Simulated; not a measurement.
Ta$_{5}$Si$_{3}$: geometry relaxation (part 3 of 3)

Continued. System: Ta$_{5}$Si$_{3}$ (16 atoms in the cell). Method: DFT, PBE, plane-wave PAW, default files, scalar-relativistic, frozen cores, no spin polarisation; cutoff 420 eV, 8×8×8 k-mesh, Fermi–Dirac smearing of 0.05 eV. The structure derives from an entry of the Crystallography Open Database. It belongs to a series of runs on one base structure; here: ions relaxed at fixed cell.

Geometry of the input (Å; fractional positions):
```
-3.2585  3.2585  5.9365
3.2585  -3.2585  5.9365
3.2585  3.2585  -5.9365
Ta 0.8160  0.3160  0.8320
Ta 0.3160  0.4840  0.5000
Ta 0.4840  0.9840  0.1680
Ta 0.9840  0.8160  0.5000
Ta 0.6840  0.5160  0.5000
Ta 0.1840  0.6840  0.1680
Ta 0.0160  0.1840  0.5000
Ta 0.5160  0.0160  0.8320
Ta 0.0000  0.0000  0.0000
Ta 0.5000  0.5000  0.0000
Si 0.2500  0.2500  0.0000
Si 0.7500  0.7500  0.0000
Si 0.8750  0.3750  0.2500
Si 0.3750  0.1250  0.5000
Si 0.1250  0.6250  0.7500
Si 0.6250  0.8750  0.5000
```

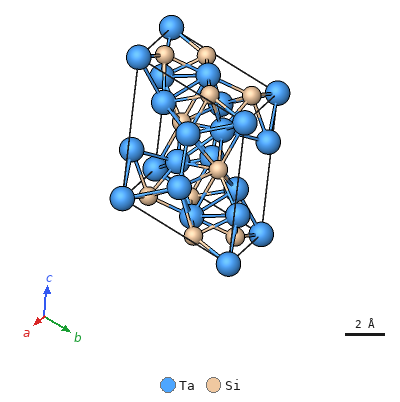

Figure 1. The geometry at step 3 of the log (ball-and-stick view of the reduced cell, seen slightly off an axis).

**File rho_z.tsv**
```
# z_ang	rho[e/angstrom^3]
# format = dft-planar-average/11
# lattice	-3.258500000	3.258500000	5.936500000
# lattice	3.258500000	-3.258500000	5.936500000
# lattice	3.258500000	3.258500000	-5.936500000
# sites	16
# site	73	1.072904202	4.331404202	1.785062569
# site	73	2.185595798	1.072904202	1.785062569
# site	73	2.185595798	-1.072904202	7.721562569
# site	73	1.072904202	2.185595798	7.721562569
# site	73	1.072904202	2.185595798	4.151437431
# site	73	2.185595798	-1.072904202	4.151437431
# site	73	2.185595798	1.072904202	-1.785062569
# site	73	1.072904202	4.331404202	-1.785062569
# site	73	-0.000000000	-0.000000000	-0.000000000
# site	73	-0.000000000	-0.000000000	5.936500000
# site	14	-0.000000000	-0.000000000	2.968250000
# site	14	-0.000000000	-0.000000000	8.904750000
# site	14	-0.847964284	2.410535716	5.936500000
# site	14	0.847964284	2.410535716	-0.000000000
# site	14	4.106464284	0.847964284	-0.000000000
# site	14	2.410535716	0.847964284	5.936500000
0.000000	6.474041e-1
0.139170	6.531018e-1
0.278339	6.675552e-1
0.417509	6.839564e-1
0.556679	6.943605e-1
0.695848	6.932292e-1
0.835018	6.794010e-1
0.974188	6.557581e-1
1.113357	6.274888e-1
1.252527	5.997605e-1
1.391697	5.753890e-1
1.530867	5.537837e-1
1.670036	5.320483e-1
1.809206	5.073732e-1
1.948376	4.792929e-1
2.087545	4.510797e-1
2.226715	4.295854e-1
2.365885	4.230133e-1
2.505054	4.376291e-1
2.644224	4.752967e-1
2.783394	5.325924e-1
2.922563	6.013536e-1
3.061733	6.708341e-1
3.200903	7.311322e-1
3.340072	7.762029e-1
3.479242	8.048685e-1
3.618412	8.196382e-1
3.757582	8.240261e-1
3.896751	8.196382e-1
4.035921	8.048685e-1
4.175091	7.762029e-1
4.314260	7.311322e-1
4.453430	6.708341e-1
4.592600	6.013536e-1
4.731769	5.325924e-1
4.870939	4.752967e-1
5.010109	4.376291e-1
5.149278	4.230133e-1
5.288448	4.295854e-1
5.427618	4.510797e-1
5.566787	4.792929e-1
5.705957	5.073732e-1
5.845127	5.320483e-1
5.984297	5.537837e-1
6.123466	5.753890e-1
6.262636	5.997605e-1
6.401806	6.274888e-1
6.540975	6.557581e-1
6.680145	6.794010e-1
6.819315	6.932292e-1
6.958484	6.943605e-1
7.097654	6.839564e-1
7.236824	6.675552e-1
7.375993	6.531018e-1
```

**File v_z.tsv**
```
# z_ang	v_es[eV]	v_tot[eV]
# format = dft-planar-average/11
# xc	pbe
# density_cutoff_ev	1680
# datasets	Ta=:simpson_from_first_knot:soft	Si=:simpson_from_first_knot:soft
# lattice	-3.258500000	3.258500000	5.936500000
# lattice	3.258500000	-3.258500000	5.936500000
# lattice	3.258500000	3.258500000	-5.936500000
# sites	16
# site	73	1.072904202	4.331404202	1.785062569
# site	73	2.185595798	1.072904202	1.785062569
# site	73	2.185595798	-1.072904202	7.721562569
# site	73	1.072904202	2.185595798	7.721562569
# site	73	1.072904202	2.185595798	4.151437431
# site	73	2.185595798	-1.072904202	4.151437431
# site	73	2.185595798	1.072904202	-1.785062569
# site	73	1.072904202	4.331404202	-1.785062569
# site	73	-0.000000000	-0.000000000	-0.000000000
# site	73	-0.000000000	-0.000000000	5.936500000
# site	14	-0.000000000	-0.000000000	2.968250000
# site	14	-0.000000000	-0.000000000	8.904750000
# site	14	-0.847964284	2.410535716	5.936500000
# site	14	0.847964284	2.410535716	-0.000000000
# site	14	4.106464284	0.847964284	-0.000000000
# site	14	2.410535716	0.847964284	5.936500000
0.000000	3.994054e0	-9.093742e0
0.139170	4.073794e0	-9.013839e0
0.278339	4.301995e0	-8.780712e0
0.417509	4.643279e0	-8.417422e0
0.556679	5.051083e0	-7.955081e0
0.695848	5.500125e0	-7.411505e0
0.835018	5.990483e0	-6.797735e0
0.974188	6.521302e0	-6.137847e0
1.113357	7.079728e0	-5.458100e0
1.252527	7.643944e0	-4.775349e0
1.391697	8.196436e0	-4.100007e0
1.530867	8.734077e0	-3.438036e0
1.670036	9.250658e0	-2.798237e0
1.809206	9.710838e0	-2.211543e0
1.948376	1.006090e1	-1.735170e0
2.087545	1.024837e1	-1.443968e0
2.226715	1.024379e1	-1.394676e0
2.365885	1.003340e1	-1.616332e0
2.505054	9.598157e0	-2.134303e0
2.644224	8.933189e0	-2.961363e0
2.783394	8.061360e0	-4.080105e0
2.922563	7.024941e0	-5.435396e0
3.061733	5.881817e0	-6.929898e0
3.200903	4.718313e0	-8.423790e0
3.340072	3.653822e0	-9.755966e0
3.479242	2.807838e0	-1.079149e1
3.618412	2.265642e0	-1.144631e1
3.757582	2.078866e0	-1.167072e1
3.896751	2.265642e0	-1.144631e1
4.035921	2.807838e0	-1.079149e1
4.175091	3.653822e0	-9.755966e0
4.314260	4.718313e0	-8.423790e0
4.453430	5.881817e0	-6.929898e0
4.592600	7.024941e0	-5.435396e0
4.731769	8.061360e0	-4.080105e0
4.870939	8.933189e0	-2.961363e0
5.010109	9.598157e0	-2.134303e0
5.149278	1.003340e1	-1.616332e0
5.288448	1.024379e1	-1.394676e0
5.427618	1.024837e1	-1.443968e0
5.566787	1.006090e1	-1.735170e0
5.705957	9.710838e0	-2.211543e0
5.845127	9.250658e0	-2.798237e0
5.984297	8.734077e0	-3.438036e0
6.123466	8.196436e0	-4.100007e0
6.262636	7.643944e0	-4.775349e0
6.401806	7.079728e0	-5.458100e0
6.540975	6.521302e0	-6.137847e0
6.680145	5.990483e0	-6.797735e0
6.819315	5.500125e0	-7.411505e0
6.958484	5.051083e0	-7.955081e0
7.097654	4.643279e0	-8.417422e0
7.236824	4.301995e0	-8.780712e0
7.375993	4.073794e0	-9.013839e0
```

**Trajectory as extended XYZ (Å, eV, eV/Å), 5 frames, from step=1 to step=5**
```
16
Lattice="-3.2585 3.2585 5.9365 3.2585 -3.2585 5.9365 3.2585 3.2585 -5.9365" Properties=species:S:1:pos:R:3:forces:R:3 step=1 energy=-103147.13184
Ta    1.0818    4.3403    1.7810    0.0299   0.0299   0.0179
Ta    2.1767    1.0818    1.7810   -0.0299   0.0299   0.0179
Ta    2.1767   -1.0818    7.7175   -0.0299  -0.0299   0.0179
Ta    1.0818    2.1767    7.7175    0.0299  -0.0299   0.0179
Ta    1.0818    2.1767    4.1555    0.0299  -0.0299  -0.0179
Ta    2.1767   -1.0818    4.1555   -0.0299  -0.0299  -0.0179
Ta    2.1767    1.0818   -1.7810   -0.0299   0.0299  -0.0179
Ta    1.0818    4.3403   -1.7810    0.0299   0.0299  -0.0179
Ta    0.0000    0.0000    0.0000    0.0000   0.0000   0.0000
Ta    0.0000    0.0000    5.9365    0.0000   0.0000   0.0000
Si    0.0000    0.0000    2.9682    0.0000   0.0000   0.0000
Si    0.0000    0.0000    8.9047    0.0000   0.0000   0.0000
Si   -0.8146    2.4439    5.9365   -0.7399  -0.7399   0.0000
Si    0.8146    2.4439    0.0000    0.7399  -0.7399   0.0000
Si    4.0731    0.8146    0.0000    0.7399   0.7399   0.0000
Si    2.4439    0.8146    5.9365   -0.7399   0.7399   0.0000
16
Lattice="-3.2585 3.2585 5.9365 3.2585 -3.2585 5.9365 3.2585 3.2585 -5.9365" Properties=species:S:1:pos:R:3:forces:R:3 step=2 energy=-103147.21394
Ta    1.0745    4.3330    1.7843    0.0331   0.0331   0.0006
Ta    2.1840    1.0745    1.7843   -0.0331   0.0331   0.0006
Ta    2.1840   -1.0745    7.7208   -0.0331  -0.0331   0.0006
Ta    1.0745    2.1840    7.7208    0.0331  -0.0331   0.0006
Ta    1.0745    2.1840    4.1522    0.0331  -0.0331  -0.0006
Ta    2.1840   -1.0745    4.1522   -0.0331  -0.0331  -0.0006
Ta    2.1840    1.0745   -1.7843   -0.0331   0.0331  -0.0006
Ta    1.0745    4.3330   -1.7843    0.0331   0.0331  -0.0006
Ta    0.0000    0.0000    0.0000    0.0000   0.0000   0.0000
Ta    0.0000    0.0000    5.9365    0.0000   0.0000   0.0000
Si    0.0000    0.0000    2.9682    0.0000   0.0000   0.0000
Si    0.0000    0.0000    8.9047    0.0000   0.0000   0.0000
Si   -0.8366    2.4219    5.9365   -0.2487  -0.2487   0.0000
Si    0.8366    2.4219    0.0000    0.2487  -0.2487   0.0000
Si    4.0951    0.8366    0.0000    0.2487   0.2487   0.0000
Si    2.4219    0.8366    5.9365   -0.2487   0.2487   0.0000
16
Lattice="-3.2585 3.2585 5.9365 3.2585 -3.2585 5.9365 3.2585 3.2585 -5.9365" Properties=species:S:1:pos:R:3:forces:R:3 step=3 energy=-103147.22185
Ta    1.0777    4.3362    1.7828   -0.0726  -0.0726   0.0194
Ta    2.1808    1.0777    1.7828    0.0726  -0.0726   0.0194
Ta    2.1808   -1.0777    7.7193    0.0726   0.0726   0.0194
Ta    1.0777    2.1808    7.7193   -0.0726   0.0726   0.0194
Ta    1.0777    2.1808    4.1537   -0.0726   0.0726  -0.0194
Ta    2.1808   -1.0777    4.1537    0.0726   0.0726  -0.0194
Ta    2.1808    1.0777   -1.7828    0.0726  -0.0726  -0.0194
Ta    1.0777    4.3362   -1.7828   -0.0726  -0.0726  -0.0194
Ta    0.0000    0.0000    0.0000    0.0000   0.0000   0.0000
Ta    0.0000    0.0000    5.9365    0.0000   0.0000   0.0000
Si    0.0000    0.0000    2.9682    0.0000   0.0000   0.0000
Si    0.0000    0.0000    8.9047    0.0000   0.0000   0.0000
Si   -0.8477    2.4108    5.9365    0.0450   0.0450   0.0000
Si    0.8477    2.4108    0.0000   -0.0450   0.0450   0.0000
Si    4.1062    0.8477    0.0000   -0.0450  -0.0450   0.0000
Si    2.4108    0.8477    5.9365    0.0450  -0.0450   0.0000
16
Lattice="-3.2585 3.2585 5.9365 3.2585 -3.2585 5.9365 3.2585 3.2585 -5.9365" Properties=species:S:1:pos:R:3:forces:R:3 step=4 energy=-103147.22441
Ta    1.0712    4.3297    1.7857    0.0202   0.0202  -0.0042
Ta    2.1873    1.0712    1.7857   -0.0202   0.0202  -0.0042
Ta    2.1873   -1.0712    7.7222   -0.0202  -0.0202  -0.0042
Ta    1.0712    2.1873    7.7222    0.0202  -0.0202  -0.0042
Ta    1.0712    2.1873    4.1508    0.0202  -0.0202   0.0042
Ta    2.1873   -1.0712    4.1508   -0.0202  -0.0202   0.0042
Ta    2.1873    1.0712   -1.7857   -0.0202   0.0202   0.0042
Ta    1.0712    4.3297   -1.7857    0.0202   0.0202   0.0042
Ta    0.0000    0.0000    0.0000    0.0000   0.0000   0.0000
Ta    0.0000    0.0000    5.9365    0.0000   0.0000   0.0000
Si    0.0000    0.0000    2.9682    0.0000   0.0000   0.0000
Si    0.0000    0.0000    8.9047    0.0000   0.0000   0.0000
Si   -0.8493    2.4092    5.9365    0.0115   0.0115   0.0000
Si    0.8493    2.4092    0.0000   -0.0115   0.0115   0.0000
Si    4.1078    0.8493    0.0000   -0.0115  -0.0115   0.0000
Si    2.4092    0.8493    5.9365    0.0115  -0.0115   0.0000
16
Lattice="-3.2585 3.2585 5.9365 3.2585 -3.2585 5.9365 3.2585 3.2585 -5.9365" Properties=species:S:1:pos:R:3:forces:R:3 step=5 energy=-103147.22476
Ta    1.0729    4.3314    1.7851    0.0002   0.0002  -0.0006
Ta    2.1856    1.0729    1.7851   -0.0002   0.0002  -0.0006
Ta    2.1856   -1.0729    7.7216   -0.0002  -0.0002  -0.0006
Ta    1.0729    2.1856    7.7216    0.0002  -0.0002  -0.0006
Ta    1.0729    2.1856    4.1514    0.0002  -0.0002   0.0006
Ta    2.1856   -1.0729    4.1514   -0.0002  -0.0002   0.0006
Ta    2.1856    1.0729   -1.7851   -0.0002   0.0002   0.0006
Ta    1.0729    4.3314   -1.7851    0.0002   0.0002   0.0006
Ta    0.0000    0.0000    0.0000    0.0000   0.0000   0.0000
Ta    0.0000    0.0000    5.9365    0.0000   0.0000   0.0000
Si    0.0000    0.0000    2.9682    0.0000   0.0000   0.0000
Si    0.0000    0.0000    8.9047    0.0000   0.0000   0.0000
Si   -0.8480    2.4105    5.9365   -0.0003  -0.0003   0.0000
Si    0.8480    2.4105    0.0000    0.0003  -0.0003   0.0000
Si    4.1065    0.8480    0.0000    0.0003   0.0003   0.0000
Si    2.4105    0.8480    5.9365   -0.0003   0.0003   0.0000
```

**Summary**

```csv
quantity,value
outcome,converged
space group (tolerance 0.01 Å),I4/mcm (140)
electrons treated,154
free energy,−103147.2248 eV
Fermi energy,17.613 eV
pressure,3.80 GPa
final volume,252.13 Å³
field gradient V_zz (10²¹ V/m²),"Ta −8.40, Ta −8.40, Ta −8.40, Ta −8.40, Ta −8.40, Ta −8.40, Ta −8.40, Ta −8.40 (the first 8 of 16 sites)"
"largest force (length of the vector) at the end, held atoms and coordinates included",0.001 eV/Å
final cell,"a = 7.515 Å, b = 7.515 Å, c = 7.515 Å, α = 128.61°, β = 128.61°, γ = 75.64°"
hardware,"4 threads of Intel Xeon @ 2.50GHz (Skylake/Cascade Lake), 64 GiB of memory available, shared host"
wall time,98 s (CPU time 6.4 min)
peak memory,1.7 GiB
```

Warnings of the run: the field gradients leave out spin–orbit coupling; the SCF threshold is looser than advised for the printed stress. Spin–orbit coupling is left out, which matters for Ta.
